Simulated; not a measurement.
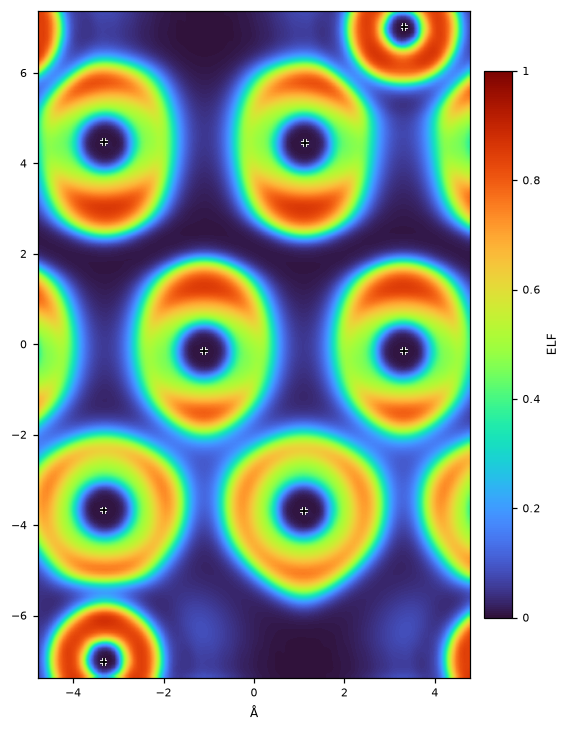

The ELF on a plane through atoms (crosses mark nuclei in the plane).

Theory: DFT PBE, scalar-relativistic, plane waves, PAW.

Candidates:
A. Gd4Pd13 (cell with a defect), a = 7.18 Å, b = 7.18 Å, c = 7.18 Å, α = 109.47°, β = 109.47°, γ = 109.47°. Built by placing these elements on a known structure type; spin-polarised.
B. LaS, a = 10.19 Å, b = 10.19 Å, c = 10.19 Å, α = 109.47°, β = 109.47°, γ = 109.47°. Space group Fm-3m; a generated structure, not necessarily the stable one; built by placing these elements on a known structure type.
C. La7Te24 (cell with a defect), a = 8.86 Å, b = 8.87 Å, c = 14.22 Å, α = 98.97°, β = 90.00°, γ = 90.00°. Computed without spin polarisation.

Question: Which candidate gave the map?

Answer: Candidate C: La7Te24 on the (100) plane of the calculation cell, which holds La and Te. La–Te (3.35 Å): the ELF peaks at about 0.75 in the valence shell of Te, 1.3 Å from its nucleus, and drops to about 0.20 between the two atoms.

Wall time of the runs: PBE single point (32 atoms), 11 s; PBE relaxation (2 runs, 17 to 31 atoms), 6.7 to 26 min each. They ran on 8 threads of Arm Neoverse V1. This isn't a like-for-like benchmark. The hosts were shared with other jobs. The program was a development build.
